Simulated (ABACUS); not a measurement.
# Geometry relaxation, with input and output: SiC (part 2 of 2)

The same run, continued: SiC (F-43m, 2 atoms in the cell); Kohn-Sham DFT of a periodic cell, rPW86PBE, PseudoDojo NC SR 0.5 PBE stringent, no spin polarisation (ABACUS 3.10.1); cutoff 1115.67 eV, 8×8×8 k-mesh, fermi-dirac of 0.05 eV. The structure derives from an entry of the Crystallography Open Database.

Geometry of the input (Å; fractional positions):
```
0.0000  2.1790  2.1790
2.1790  0.0000  2.1790
2.1790  2.1790  0.0000
Si 0.0000  0.0000  0.0000
C  0.7500  0.7500  0.7500
```

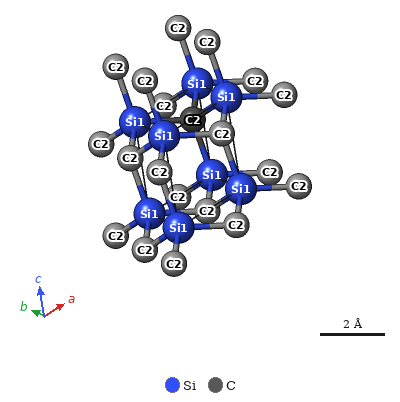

*The geometry at step 2 of the log (ball-and-stick view of the cell of the calculation, seen slightly off an axis; neighbours outside the cell are drawn fainter; atoms are numbered from 1 in the order of the input).*

Log, continued
```
 SETUP K-POINTS
                                    nspin = 1
                   Input type of k points = Monkhorst-Pack(Gamma)
                                   nkstot = 512
                       right hand lattice = 1
(for reciprocal lattice: )
                             BRAVAIS TYPE = 2
                     BRAVAIS LATTICE NAME = 02. Cubic I (body-centered)
                                    ibrav = 2
                       right hand lattice = 1
(for k-lattice: )
                             BRAVAIS TYPE = 2
                     BRAVAIS LATTICE NAME = 02. Cubic I (body-centered)
                                    ibrav = 2
                       right hand lattice = 1
                        ROTATION MATRICES = 48
                               nkstot_ibz = 29
K-POINTS REDUCTION ACCORDING TO SYMMETRY
     IBZ    DIRECT_X    DIRECT_Y    DIRECT_Z  WEIGHT  ibz2bz
       1  0.00000000  0.00000000  0.00000000  0.0020       0
       2  0.12500000  0.12500000  0.12500000  0.0156       1
       3  0.25000000  0.25000000  0.25000000  0.0156       2
       4  0.37500000  0.37500000  0.37500000  0.0156       3
       5  0.50000000  0.50000000  0.50000000  0.0078       4
       6  0.12500000  0.12500000  0.00000000  0.0117       9
       7  0.25000000  0.25000000  0.12500000  0.0469      10
       8  0.37500000  0.37500000  0.25000000  0.0469      11
       9  0.50000000  0.50000000  0.37500000  0.0469      12
      10  0.50000000  0.37500000  0.37500000  0.0469      13
      11  0.37500000  0.25000000  0.25000000  0.0469      14
      12  0.12500000  0.12500000  0.25000000  0.0234      15
      13  0.25000000  0.25000000  0.00000000  0.0117      18
      14  0.37500000  0.37500000  0.12500000  0.0469      19
      15  0.50000000  0.50000000  0.25000000  0.0469      20
      16 -0.37500000  0.37500000  0.37500000  0.0469      21
      17  0.50000000  0.25000000  0.25000000  0.0234      22
      18  0.37500000  0.37500000  0.00000000  0.0117      27
      19  0.50000000  0.50000000  0.12500000  0.0469      28
      20 -0.25000000  0.37500000  0.37500000  0.0234      29
      21  0.50000000  0.50000000  0.00000000  0.0059      36
      22  0.37500000  0.25000000  0.12500000  0.0469      83
      23  0.50000000  0.37500000  0.25000000  0.0938      84
      24  0.50000000  0.37500000 -0.37500000  0.0469      85
      25  0.50000000  0.37500000  0.12500000  0.0469      92
      26  0.50000000  0.37500000 -0.25000000  0.0938      93
      27 -0.37500000  0.37500000  0.25000000  0.0469      94
      28 -0.12500000  0.50000000  0.37500000  0.0234     101
      29  0.50000000  0.25000000 -0.25000000  0.0117     166

                               nkstot now = 29
[... K-POINTS DIRECT COORDINATES: 29 rows ...]

           k-point number in this process = 8
       minimum distributed K point number = 7
[... stars of the k points ...]

[... K-POINTS CARTESIAN COORDINATES: 8 rows ...]

[... K-POINTS DIRECT COORDINATES: 8 rows ...]

 SETUP PLANE WAVES FOR WAVE FUNCTIONS
     energy cutoff for wavefunc (unit:Ry) = 82
              fft grid for wave functions = [ 36, 36, 36 ]
                    number of plane waves = 2229
                         number of sticks = 223

 PARALLEL PW FOR WAVE FUNCTIONS
     PROC   COLUMNS(POT)             PW
        1            223           2229
 --------------- sum -------------------
        1            223           2229

 SETUP NONLOCAL PSEUDOPOTENTIALS IN PLANE WAVE BASIS
 Si non-local projectors:
 projector 1 L=0
 projector 2 L=0
 projector 3 L=1
 projector 4 L=1
 projector 5 L=2
 projector 6 L=2
 C non-local projectors:
 projector 1 L=0
 projector 2 L=0
 projector 3 L=1
 projector 4 L=1
      TOTAL NUMBER OF NONLOCAL PROJECTORS = 26

 Init Non-Local PseudoPotential table :
 Init Non-Local-Pseudopotential done.

                                     npwx = 1850

 Make real space PAO into reciprocal space.
       max mesh points in Pseudopotential = 1001
     dq(describe PAO in reciprocal space) = 0.01
                                    max q = 1091

 number of pseudo atomic orbitals for Si is 2
WARNING: norm of atomic wavefunction # 2 of atomic type Si is 0.999847, renormalized

 number of pseudo atomic orbitals for C is 2
WARNING: norm of atomic wavefunction # 2 of atomic type C is 0.999989, renormalized

 -------------------------------------------
 SELF-CONSISTENT
 -------------------------------------------
                                 init_chg = atomic

 PW ALGORITHM --------------- ION=   1  ELEC=   1--------------------------------

 Density error is 0.45775259813
                          Error Threshold = 0.01
----------------------------------------------------------
     Energy           Rydberg                 eV
----------------------------------------------------------
 E_KohnSham     -20.4435813392       -278.1491937398
 E_Harris       -19.3547018895       -263.3342287882
 E_Fermi        0.6672404694         9.0782723201
----------------------------------------------------------

 PW ALGORITHM --------------- ION=   1  ELEC=   2--------------------------------

 Density error is 0.0996386979867
                          Error Threshold = 0.00572190747663
----------------------------------------------------------
     Energy           Rydberg                 eV
----------------------------------------------------------
 E_KohnSham     -20.5682633976       -279.8455801721
 E_Harris       -21.1399562047       -287.6238598541
 E_Fermi        0.7532852137         10.2489711259
----------------------------------------------------------

 PW ALGORITHM --------------- ION=   1  ELEC=   3--------------------------------

 Density error is 0.00216241482645
                          Error Threshold = 0.00124548372483
----------------------------------------------------------
     Energy           Rydberg                 eV
----------------------------------------------------------
 E_KohnSham     -20.5862054907       -280.0896948719
 E_Harris       -20.5574229141       -279.6980878271
 E_Fermi        0.7253153157         9.8684211399
----------------------------------------------------------

 PW ALGORITHM --------------- ION=   1  ELEC=   4--------------------------------

 Density error is 0.000193523311278
                          Error Threshold = 2.70301853307e-05
----------------------------------------------------------
     Energy           Rydberg                 eV
----------------------------------------------------------
 E_KohnSham     -20.5866320768       -280.0954988734
 E_Harris       -20.5704933834       -279.8759206861
 E_Fermi        0.7296220596         9.9270173971
----------------------------------------------------------

 PW ALGORITHM --------------- ION=   1  ELEC=   5--------------------------------

 Density error is 7.97519333355e-06
                          Error Threshold = 2.41904139098e-06
----------------------------------------------------------
     Energy           Rydberg                 eV
----------------------------------------------------------
 E_KohnSham     -20.5866744344       -280.0960751791
 E_Harris       -20.5892206988       -280.1307188829
 E_Fermi        0.7303827410         9.9373669985
----------------------------------------------------------

 PW ALGORITHM --------------- ION=   1  ELEC=   6--------------------------------

 Density error is 5.43150302539e-08
                          Error Threshold = 9.96899166693e-08
----------------------------------------------------------
     Energy           Rydberg                 eV
----------------------------------------------------------
 E_KohnSham     -20.5866760789       -280.0960975530
 E_Harris       -20.5870059013       -280.1005850178
 E_Fermi        0.7304997951         9.9389596007
----------------------------------------------------------

 PW ALGORITHM --------------- ION=   1  ELEC=   7--------------------------------

 Density error is 2.51108457515e-08
                          Error Threshold = 6.78937878174e-10
----------------------------------------------------------
     Energy           Rydberg                 eV
----------------------------------------------------------
 E_KohnSham     -20.5866761094       -280.0960979680
 E_Harris       -20.5863805237       -280.0920763181
 E_Fermi        0.7304510994         9.9382970623
----------------------------------------------------------

 PW ALGORITHM --------------- ION=   1  ELEC=   8--------------------------------

 Density error is 3.30621381506e-11
                          Error Threshold = 3.13885571894e-10
----------------------------------------------------------
     Energy           Rydberg                 eV
----------------------------------------------------------
 E_KohnSham     -20.5866761146       -280.0960980393
 E_KS(sigma->0) -20.5866761146       -280.0960980387
 E_Harris       -20.5866843101       -280.0962095446
 E_band         1.9742144302         26.8605653252
 E_one_elec     5.1997519094         70.7462541546
 E_Hartree      2.4261084176         33.0088984453
 E_xc           -7.5681820120        -102.9703988645
 E_Ewald        -20.6443544296       -280.8808517735
 E_entropy(-TS) -0.0000000001        -0.0000000012
 E_descf        0.0000000000         0.0000000000
 E_exx          0.0000000000         0.0000000000
 E_Fermi        0.7304677126         9.9385230964
----------------------------------------------------------

 charge density convergence is achieved
 final etot is -280.09609804 eV
 EFERMI = 9.9385230964 eV

 STATE ENERGY(eV) AND OCCUPATIONS    NSPIN == 1
 1/8 kpoint (Cartesian) = 0.0000 0.0000 0.0000 (1837 pws)
       1       -5.90132     0.00390625
       2        9.09316     0.00390625
       3        9.09316     0.00390625
       4        9.09316     0.00390625
       5        15.0292    2.37195e-47
       6        16.2076    1.37905e-57
       7        16.2076    1.37905e-57
       8        16.2076    1.37905e-57

 2/8 kpoint (Cartesian) = 0.028290 0.028290 0.028290 (1841 pws)
       1       -5.60864      0.0312500
       2        7.64917      0.0312500
       3        8.89580      0.0312500
       4        8.89580      0.0312500
       5        15.3201    5.64020e-49
       6        16.5502    1.16663e-59
       7        16.5502    1.16663e-59
       8        16.6791    8.84857e-61

 3/8 kpoint (Cartesian) = 0.056580 0.056580 0.056580 (1847 pws)
       1       -4.75484      0.0312500
       2        4.93398      0.0312500
       3        8.49663      0.0312500
       4        8.49663      0.0312500
       5        14.8535    6.36279e-45
       6        16.8542    2.66872e-62
       7        16.8542    2.66872e-62
       8        18.2334    2.79375e-74

 4/8 kpoint (Cartesian) = 0.084869 0.084869 0.084869 (1838 pws)
       1       -3.46853      0.0312500
       2        2.30658      0.0312500
       3        8.17252      0.0312500
       4        8.17252      0.0312500
       5        14.4307    2.99169e-41
       6        16.5276    1.83155e-59
       7        16.5276    1.83155e-59
       8        19.0696    1.52659e-81

 5/8 kpoint (Cartesian) = 0.11316 0.11316 0.11316 (1850 pws)
       1       -2.53036      0.0156250
       2       0.894846      0.0156250
       3        8.05421      0.0156250
       4        8.05421      0.0156250
       5        14.2828    2.88544e-40
       6        16.3086    7.31658e-58
       7        16.3086    7.31658e-58
       8        19.1806    8.27409e-83

 6/8 kpoint (Cartesian) = 0.0000 0.0000 0.056580 (1840 pws)
       1       -5.51089      0.0234375
       2        7.97746      0.0234375
       3        8.42573      0.0234375
       4        8.42573      0.0234375
       5        15.1787    7.15292e-48
       6        15.9900    6.41689e-55
       7        17.2248    1.20917e-65
       8        17.2248    1.20917e-65

[... levels at 2 further k points ...]

------------------------------------------------------------------------------------------
 TOTAL-FORCE (eV/Angstrom)
------------------------------------------------------------------------------------------
                       Si1         0.0000000000         0.0000000000         0.0000000000
                        C1         0.0000000000         0.0000000000         0.0000000000
------------------------------------------------------------------------------------------

----------------------------------------------------------------
 TOTAL-STRESS (KBAR)
----------------------------------------------------------------
         0.0617765285         0.0000000000        -0.0000000000
         0.0000000000         0.0617765285        -0.0000000000
         0.0000000000        -0.0000000000         0.0617765285
----------------------------------------------------------------
 TOTAL-PRESSURE: 0.061777 KBAR

 --------------------------------------------
 !FINAL_ETOT_IS -280.0960980393381305 eV
 --------------------------------------------
```

File opt.log
```
      Step          Energy          fmax
BFGS:    0     -280.072445        0.569741
BFGS:    1     -280.084343        0.397148
BFGS:    2     -280.096072        0.014940
BFGS:    3     -280.096098        0.000416
```

Trajectory as extended XYZ (Å, eV, eV/Å), 4 frames, from step=0 to step=3
```
2
Lattice="0.0000 2.1790 2.1790 2.1790 0.0000 2.1790 2.1790 2.1790 0.0000" Properties=species:S:1:pos:R:3:forces:R:3 step=0 energy=-280.07245 pressure_GPa=8.82
Si    0.0000    0.0000    0.0000    0.0000   0.0000   0.0000
C     3.2685    3.2685    3.2685    0.0000   0.0000   0.0000
2
Lattice="0.0000 2.1879 2.1879 2.1879 0.0000 2.1879 2.1879 2.1879 0.0000" Properties=species:S:1:pos:R:3:forces:R:3 step=1 energy=-280.08434 pressure_GPa=6.08
Si    0.0000    0.0000    0.0000    0.0000   0.0000   0.0000
C     3.2818    3.2818    3.2818    0.0000   0.0000   0.0000
2
Lattice="-0.0000 2.2085 2.2085 2.2085 0.0000 2.2085 2.2085 2.2085 0.0000" Properties=species:S:1:pos:R:3:forces:R:3 step=2 energy=-280.09607 pressure_GPa=0.22
Si    0.0000    0.0000    0.0000    0.0000   0.0000   0.0000
C     3.3127    3.3127    3.3127    0.0000   0.0000   0.0000
2
Lattice="-0.0000 2.2093 2.2093 2.2093 0.0000 2.2093 2.2093 2.2093 0.0000" Properties=species:S:1:pos:R:3:forces:R:3 step=3 energy=-280.09610 pressure_GPa=0.01
Si    0.0000    0.0000    0.0000    0.0000   0.0000   0.0000
C     3.3139    3.3139    3.3139    0.0000   0.0000   0.0000
```

Results in brief

```json
{"quantity": "outcome", "value": "converged"}
{"quantity": "space group (tolerance 0.01 Å)", "value": "F-43m (216)"}
{"quantity": "electrons treated", "value": "8"}
{"quantity": "free energy", "value": "−280.0961 eV"}
{"quantity": "Fermi energy", "value": "9.939 eV"}
{"quantity": "gap on the k-point mesh", "value": "1.68 eV"}
{"quantity": "pressure", "value": "0.01 GPa"}
{"quantity": "final volume", "value": "21.57 Å³"}
{"quantity": "largest force (length of the vector) at the end", "value": "under 0.001 eV/Å"}
{"quantity": "final cell", "value": "a = 3.124 Å, b = 3.124 Å, c = 3.124 Å, α = 60.00°, β = 60.00°, γ = 60.00°"}
{"quantity": "hardware", "value": "4 threads of Intel Xeon @ 2.50GHz (Skylake/Cascade Lake), 16 GiB of memory available, shared host"}
```
